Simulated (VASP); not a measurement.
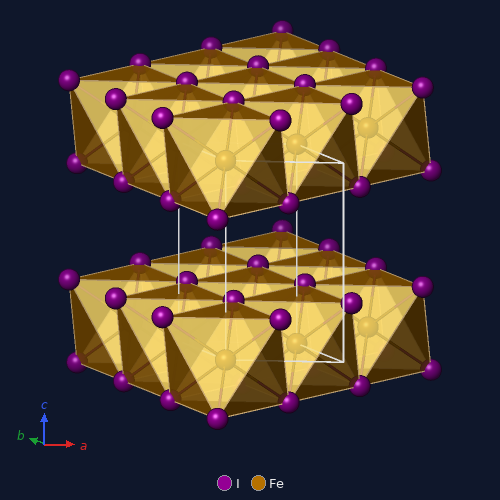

Polyhedra are drawn about Fe (bonds: Fe–I below 3.2 Å); other atoms are plain spheres.

FeI2 (space group P-3m1, No. 164). Coordinates: the end point of a relaxation with VASP Kohn-Sham DFT of a periodic cell, optPBE-vdW, VASP PAW PBE potentials, recommended (VASP 6.6.1).

**What figure surrounds each Fe atom, and what does it share with the other drawn polyhedra?**

Fe: FeI6 octahedron, sharing edges with six neighbours.

**How do these polyhedra hang together as a whole?**

They form layers of edge-sharing octahedra parallel to (001).

**How far apart are the centres of linked polyhedra?**

Centre to centre across a shared edge: 4.04 Å.

Run time: the optPBE-vdW cell relaxation behind this (3 atoms in its input) needed 16 min on one MPI rank of Intel Xeon 6975P-C (Granite Rapids). The host was shared with other jobs, which can slow a run.
